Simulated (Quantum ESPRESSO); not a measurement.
System: ZrBrN (space group Pmmn).

Method: plane-wave DFT, no spin polarisation; energies at scaled volumes of the given cell, shape and fractions fixed, counted from the fit's minimum, third-order Birch-Murnaghan fit (Quantum ESPRESSO 7.5). All runs: no spin polarisation.

k mesh 7×7×3; occupations Fermi–Dirac; smearing width 0.05 eV; wave cutoff 612.3 eV; density cutoff 4898 eV.

Settings that differ: PBEsol: potentials GBRV-1.5-PBEsol; LDA: potentials GBRV-1.5-LDA.

What does the calculation give for the energy against volume, with one curve for each functional? The cases: PBEsol; LDA.

The fitted equilibrium volumes, smallest first, are LDA 21.479, PBEsol 21.944 Å³/atom. The fitted bulk moduli, smallest first, are PBEsol 106.1, LDA 112.3 GPa.

PBEsol:
```json
{"volume (Å³/atom)": "21.08", "energy (meV/atom)": "12.18"}
{"volume (Å³/atom)": "21.52", "energy (meV/atom)": "2.74"}
{"volume (Å³/atom)": "21.97", "energy (meV/atom)": "0.01"}
{"volume (Å³/atom)": "22.42", "energy (meV/atom)": "3.31"}
{"volume (Å³/atom)": "22.87", "energy (meV/atom)": "12.04"}
{"volume (Å³/atom)": "23.32", "energy (meV/atom)": "25.66"}
{"volume (Å³/atom)": "23.77", "energy (meV/atom)": "43.69"}
```

LDA:
```json
{"volume (Å³/atom)": "21.08", "energy (meV/atom)": "2.74"}
{"volume (Å³/atom)": "21.52", "energy (meV/atom)": "0.03"}
{"volume (Å³/atom)": "21.97", "energy (meV/atom)": "3.83"}
{"volume (Å³/atom)": "22.42", "energy (meV/atom)": "13.46"}
{"volume (Å³/atom)": "22.87", "energy (meV/atom)": "28.34"}
{"volume (Å³/atom)": "23.32", "energy (meV/atom)": "47.93"}
{"volume (Å³/atom)": "23.77", "energy (meV/atom)": "71.76"}
```

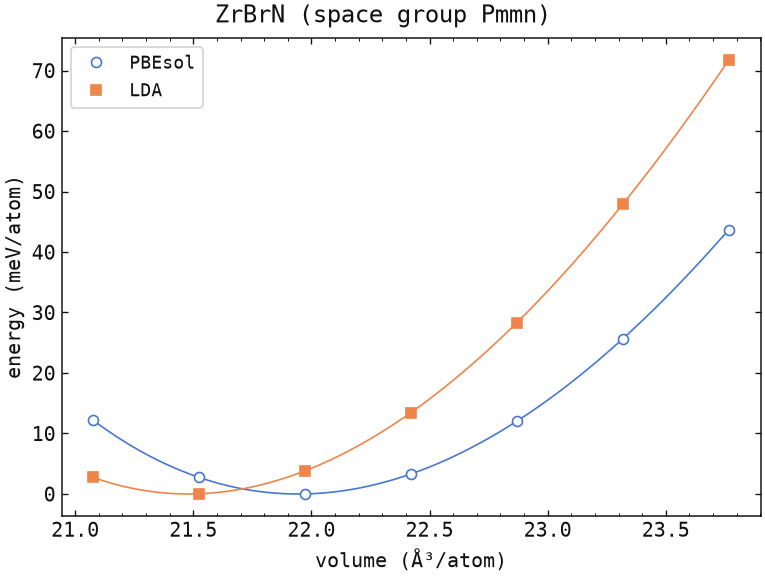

Limits of the calculation: the atomic fractions, and in a volume scan the shape, are frozen while scaling, which makes layered, chain and framework solids too stiff.

Wall times with 6 atoms in the input: LDA single point (7 runs), 41 to 68 s each; PBEsol single point (7 runs), 67 to 75 s each; LDA equation of state, 6.3 min; PBEsol equation of state, 8.2 min. They ran on 2 MPI ranks of AMD EPYC 7R43 (Zen 3). Launch command: `OMP_NUM_THREADS=1 mpirun -n 2 pw.x -nk 2 -in pw.in > pw.out`. The times give a sense of scale, and aren't a controlled comparison. The hosts were shared with other jobs, which can slow a run.
